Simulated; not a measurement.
Read the following structure.

Space group Pm-3m (No. 221). a = 2.606 Å, b = 2.606 Å, c = 2.606 Å, α = 90.00°, β = 90.00°, γ = 90.00°
| atom | site | symmetry | x | y | z |
| --- | --- | --- | --- | --- | --- |
| Be | 1a | m-3m | 0.0000 | 0.0000 | 0.0000 |
| Co | 1b | m-3m | 0.5000 | 0.5000 | 0.5000 |

**What crystal do these data define?**

This is BeCo. The atoms follow space group Pm-3m (No. 221); the Bravais lattice is primitive cubic. Prototype: caesium chloride (CsCl, B2) type. It has 2 atoms to the cell (1 Be, 1 Co). Each Be atom has eight Co in a cubic arrangement at 2.26 Å around it. Co sits among eight Be in a cubic arrangement at 2.26 Å. Not all metal-metal contacts are counted. The bonds build a three-dimensional framework.

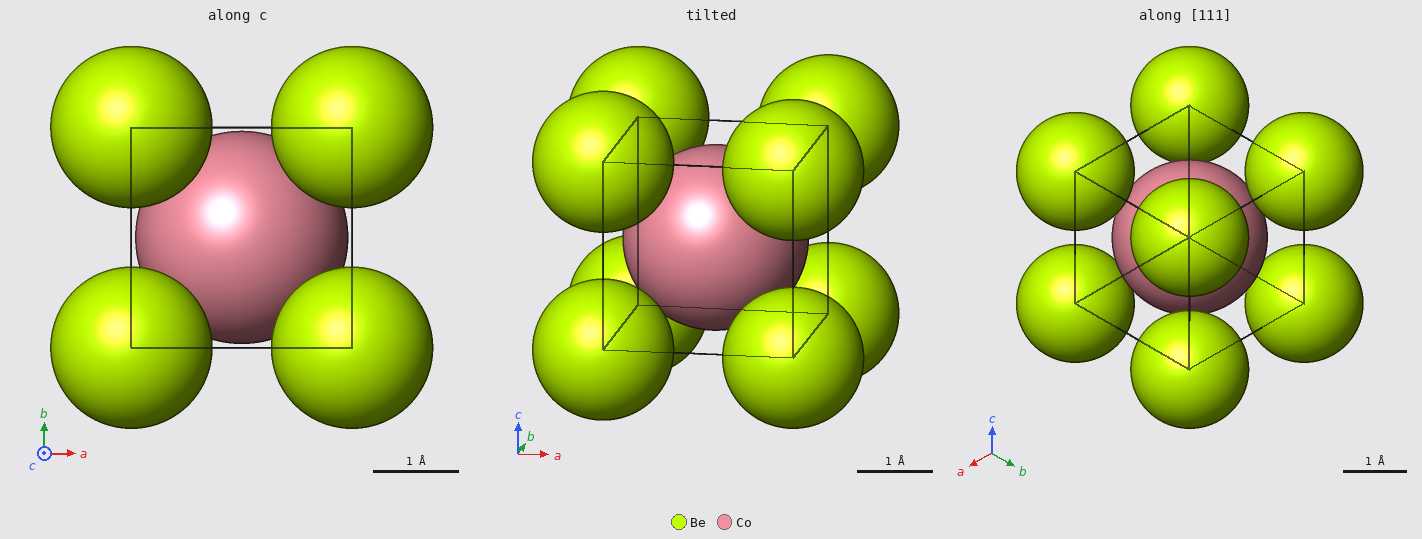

Space-filling model, viewed along the c axis, slightly off an axis and along [111]. The box is the conventional unit cell; atoms on or close to its faces, edges and corners are drawn wherever they repeat. Colours: beryllium green, cobalt pink.

The starting point was a structure as deposited in the Crystallography Open Database. Earlier steps of the study may have refined or changed the cell and positions. A calculation with the program used it as input.

A run of the PBE single point behind this (2 atoms in its input) needed 2.8 s of wall time on one thread of Arm Neoverse V2, with a peak memory of 0.31 GiB. The command was `dft run input.yaml --threads 1 --pin off --max-ram 2560MiB --backend cpu --events-out ev --progress --plain --runs-dir out`. The host was shared, so the time is rough. The program was a development build.
